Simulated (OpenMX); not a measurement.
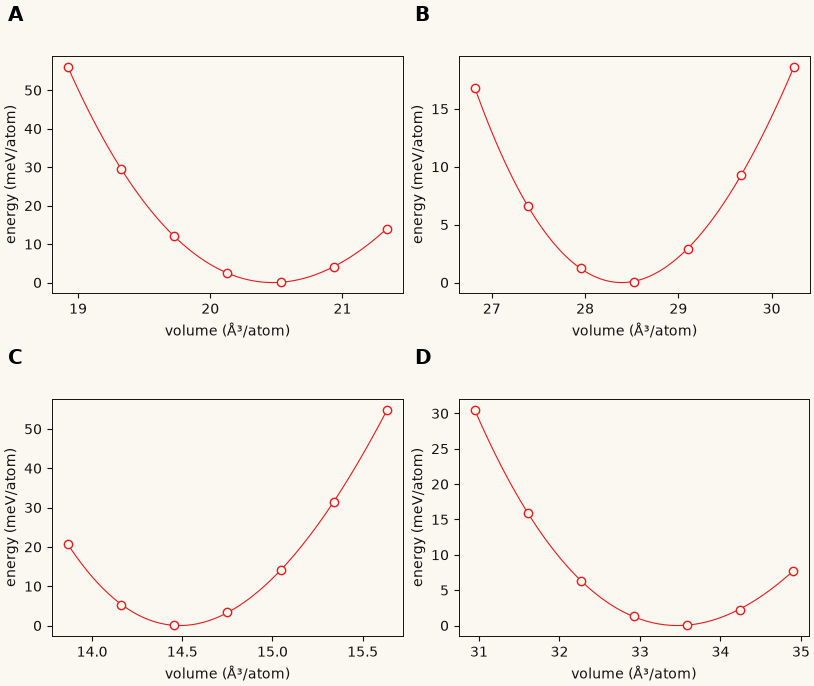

Each panel shows the energy against volume for one of these solids: CdTe, F-43m (No. 216); InAs, P6_3mc (No. 186); MoSe₂, P6_3/mmc (No. 194); Pd, Fm-3m (No. 225).

Method: DFT in numerical atomic orbitals with pseudopotentials, no spin polarisation; energies at scaled volumes of the given cell, shape and fractions fixed, counted from the fit's minimum, third-order Birch-Murnaghan fit (OpenMX 3.8.5). Level: LDA.

Question: Match the panels to the solids.

Answer: A is MoSe₂ (energy from 0.06 meV/atom to 56.13 meV/atom, V0 20.47 Å³/atom, B0 133 GPa); B is InAs (energy from 0.04 meV/atom to 18.61 meV/atom, V0 28.39 Å³/atom, B0 55.7 GPa); C is Pd (energy from 0.06 meV/atom to 54.90 meV/atom, V0 14.49 Å³/atom, B0 227 GPa); D is CdTe (energy from 0.05 meV/atom to 30.53 meV/atom, V0 33.47 Å³/atom, B0 43.8 GPa).

For CdTe, limits of the calculation: few d functions beyond semicore.

For InAs, limits of the calculation: few d functions beyond semicore; the atomic fractions, and in a volume scan the shape, are frozen while scaling, which makes layered, chain and framework solids too stiff.

For MoSe₂, limits of the calculation: the atomic fractions, and in a volume scan the shape, are frozen while scaling, which makes layered, chain and framework solids too stiff.

Run times: 28 of the runs behind this (LDA single point) took 50 s to 8.7 min of wall time each (median 1.8 min), on one thread of various Arm Neoverse and Intel Xeon processors. Launch command of the longest: `openmx MoSe2.dat -nt 1 > MoSe2.std`. The hosts were shared, so the times are rough.
